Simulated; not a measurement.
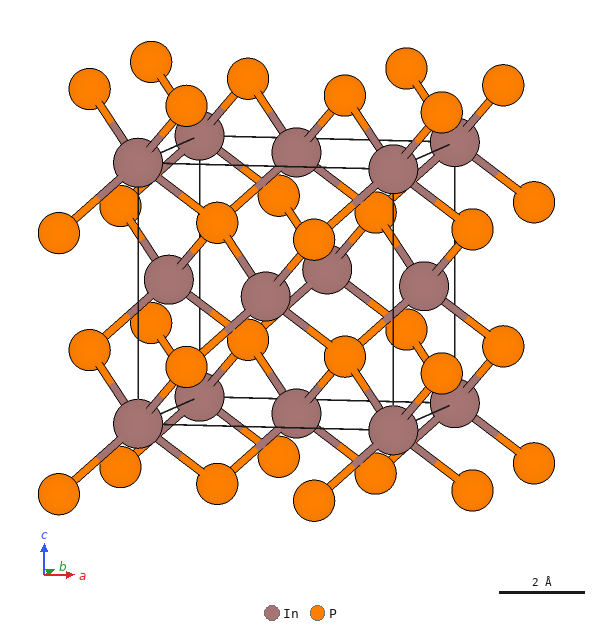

The starting point is a symmetric starting cell of InP (made from another compound by putting P in place of Bi). Style: ball-and-stick. Shown: the conventional cell (4 times the calculation's cell), slightly off an axis. Lengths and directions refer to the drawn axes.

Theory: DFT PBE, scalar-relativistic, plane waves, PAW. (plane-wave cutoff 420 eV; k-point mesh 12 × 12 × 12; occupations gaussian; smearing width 0.1 eV; no spin polarisation)

The variant: All lengths are scaled by +2.2 % (volume +6.9 %), the atoms keeping their fractional coordinates. No relaxation follows. The starting cell wasn't computed here and needn't be at equilibrium, so the pressure needn't be due to the change alone.

What does the calculation give for the changed structure?

Some distances before and after: In–P 2.682 → 2.742 Å. The space group stays F-43m (No. 216). The pressure is −7.0 GPa (not all of it need come from the change, since the unchanged cell can be under pressure at this level too). All forces vanish by symmetry.

The changed structure in the same view:

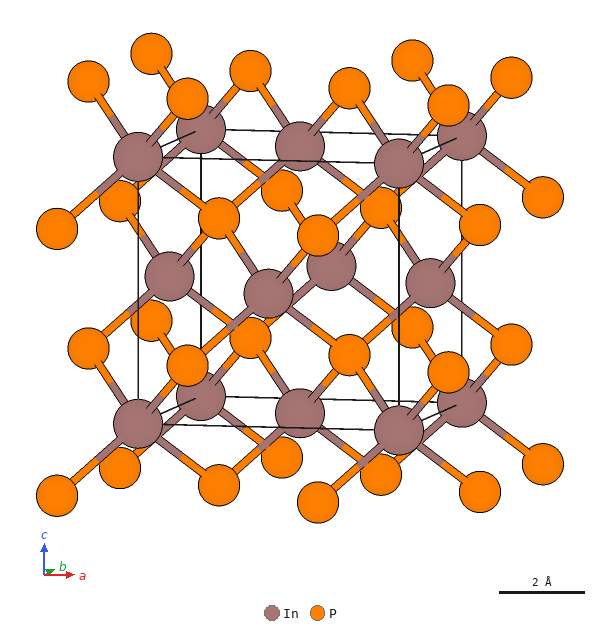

Time and hardware: the PBE single point behind this (2 atoms in its input) took 15 s (wall time) on one thread (processor not recorded). Command: `dft run input.yaml --threads 1 --pin off --max-ram 1331MiB --backend cpu --events-out ev --progress --plain --runs-dir out`. The program was a development build.
